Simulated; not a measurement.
```yaml
crystal:
  lattice:
    - [5.43730, 0.00000, 0.00000]
    - [0.00000, 5.43730, 0.00000]
    - [0.00000, 0.00000, 5.43730]
  atoms:
    - { symbol: Ce, position: [0.00000, 0.00000, 0.00000] }
    - { symbol: Ce, position: [0.50000, 0.50000, 0.00000] }
    - { symbol: Ce, position: [0.50000, 0.00000, 0.50000] }
    - { symbol: Ce, position: [0.00000, 0.50000, 0.50000] }
    - { symbol: O, position: [0.25000, 0.25000, 0.25000] }
    - { symbol: O, position: [0.75000, 0.75000, 0.25000] }
    - { symbol: O, position: [0.75000, 0.25000, 0.75000] }
    - { symbol: O, position: [0.25000, 0.75000, 0.75000] }
    - { symbol: O, position: [0.75000, 0.25000, 0.25000] }
    - { symbol: O, position: [0.25000, 0.75000, 0.25000] }
    - { symbol: O, position: [0.25000, 0.25000, 0.75000] }
    - { symbol: O, position: [0.75000, 0.75000, 0.75000] }
```

Space group Fm-3m; a cell that goes back to a database of computed crystals (as listed there, or changed since), not necessarily the ambient phase; started from the database structure prototype, which need not be the ambient phase; computed pressure about −5 GPa in this cell; computed without spin polarisation.

Theory: DFT, HSE06, plane waves, PAW.

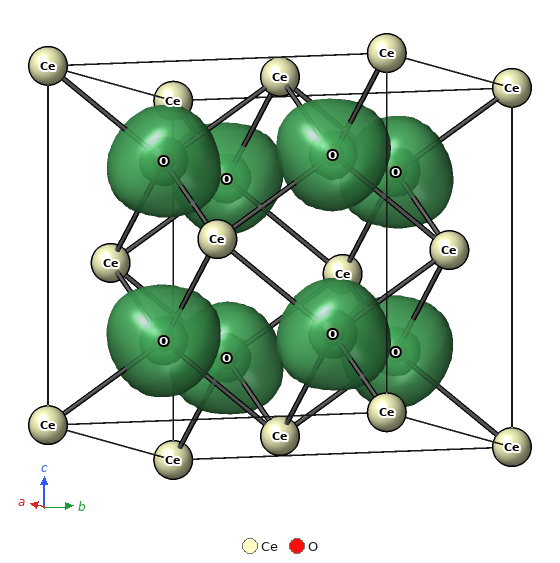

CeO$_{2}$. Isosurface of the ELF at 0.7 (green), seen at an oblique angle. Core shells and regions of very low density are left out. Sticks mark near contacts.

Core electrons are frozen (PAW), and the valence fields are smoothed inside the atomic spheres.

### Where are the electrons localised?

The surface consists of eight regions wrapped around O (the valence shell of each), counted in one cell of 12 atoms. Any copies at cell faces, edges or corners count once. Along the contacts the grid gives the following. Ce–O (2.35 Å): the ELF peaks at about 0.85 in the valence shell of O, 0.6 Å from its nucleus, and drops to about 0.20 between the two atoms; no shared electron pair shows on this line.

### Does the calculation give a band gap?

It is gapped, with a Kohn–Sham gap of 3.5 eV at the computed k-points, an upper bound to the gap of this method.

Time and hardware: the HSE06 single point behind this (3 atoms in its input) needed 76 s of wall time on one NVIDIA H100 GPU, with 2 threads of AMD EPYC 7R13 (Zen 3). The host was shared, so the time is rough. The program was a development build.
